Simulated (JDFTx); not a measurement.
**A series of single points on NbH₂**

System: NbH₂ (Fm-3m, 3 atoms in the cell).
Method: Kohn-Sham DFT of a periodic cell, PBE, PseudoDojo-SR-PBE-0.5-standard, no spin polarisation (JDFTx 1.7.0 (patched build)).

The 7 runs differ only in the geometry, by an even scaling of the cell at fixed fractional positions. The structure derives from an entry of the Crystallography Open Database.

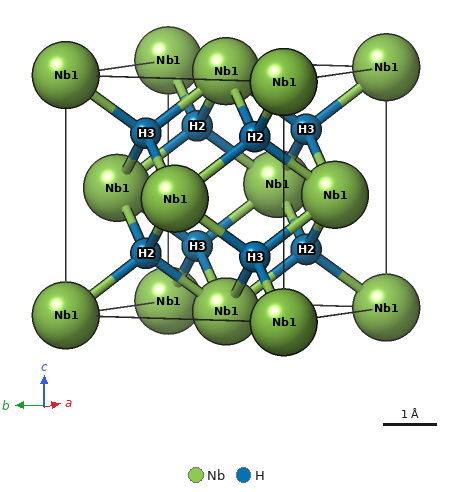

Figure 1. The structure of run 4 (ball-and-stick view of the cell 4 times as large as that of the calculation, set on its symmetry axes, seen at an oblique angle; atoms are numbered from 1 in the order of the input).

## Input of run 4
```
lattice \
    0.0000000000     4.3114101533     4.3114101533 \
    4.3114101533     0.0000000000     4.3114101533 \
    4.3114101533     4.3114101533     0.0000000000
coords-type Lattice
ion Nb     0.0000000000     0.0000000000     0.0000000000 1
ion H      0.7500000000     0.7500000000     0.7500000000 1
ion H      0.2500000000     0.2500000000     0.2500000000 1

ion-species pseudo/Nb.upf
ion-species pseudo/H.upf
elec-cutoff 41 328
elec-ex-corr gga-PBE
kpoint-folding 10 10 10
elec-smearing Fermi 0.0018374661
elec-n-bands 13
electronic-SCF nIterations 100 energyDiffThreshold 1e-09
electronic-minimize nIterations 30 energyDiffThreshold 1e-7
forces-output-coords Cartesian

dump-name run.$VAR
dump End Ecomponents EigStats BandEigs Kpoints Forces Stress
```

Command:
```bash
jdftx -c 1 -i NbH2.in -o NbH2.out
```

Run 3 differs from it as follows:
```diff
-    0.0000000000     4.3114101533     4.3114101533 \
-    4.3114101533     0.0000000000     4.3114101533 \
-    4.3114101533     4.3114101533     0.0000000000
+    0.0000000000     4.2824736429     4.2824736429 \
+    4.2824736429     0.0000000000     4.2824736429 \
+    4.2824736429     4.2824736429     0.0000000000
```

## Results, with one run withheld

| run | volume per atom (Å³) | free energy per atom, from the lowest run given (meV) | pressure (GPa) |
| --- | --- | --- | --- |
| 1 | 7.442 | 16.40 | 12.04 |
| 2 | 7.600 | 6.77 | 7.45 |
| 3 | 7.759 | ? | ? |
| 4 | 7.917 | 0.00 | −0.42 |
| 5 | 8.076 | 2.07 | −3.79 |
| 6 | 8.234 | 7.31 | −6.84 |
| 7 | 8.392 | 15.41 | −9.59 |

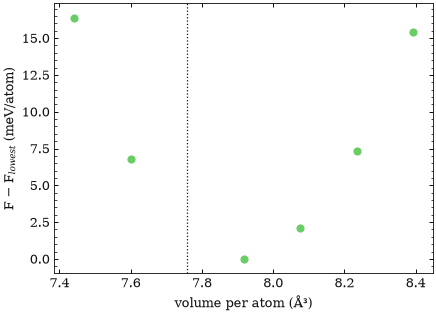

Figure 2. Free energy per atom of the runs given; the dotted line marks run 3.

Estimate the energy of run 3 from the others.

A cubic polynomial in V^(−2/3) (the Birch–Murnaghan form), fitted to the 6 runs given, misses them by at most 0.01 meV per atom. With x = V^(−2/3) − 0.25143 Å⁻², it reads F = 0.040349 − 209.36 x + 1.5621e+05 x² + 23658 x³ (meV per atom). At run 3 it gives 1.42 meV per atom, and the run itself gives 1.44. The slope of the fit gives a pressure −dF/dV of 3.35 GPa there, and the run prints 3.31 GPa. The fit has its minimum at 7.900 Å³ per atom, where V d²F/dV² gives 179 GPa: the bulk modulus at this level, since symmetry fixes the shape and the positions.

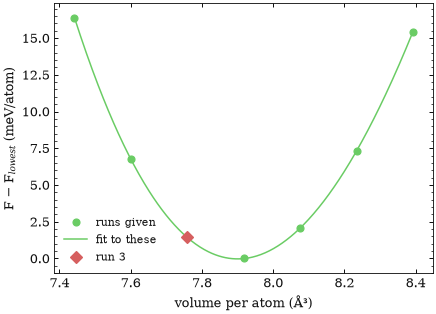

Figure 3. The fit and the withheld run.

## Some lines of the output (run 3)
```
[...]
elec-smearing Fermi 0.00183747
unit cell volume = 157.078
     Etot =      -58.6422909037705864
        F =      -58.6424787997402532
	HOMO-LUMO gap: +0.006232
	Optical gap  : +0.006232 at state 21 ( [ +0.000000 +0.200000 -0.200000 ] spin 0 )
```

Cost: 7 timed runs behind this (PBE equation of state; inputs of 3 atoms) took 50 to 52 s of wall time each (median 51 s), on one thread of Arm Neoverse V1. The hosts were shared with other jobs, which can slow a run.
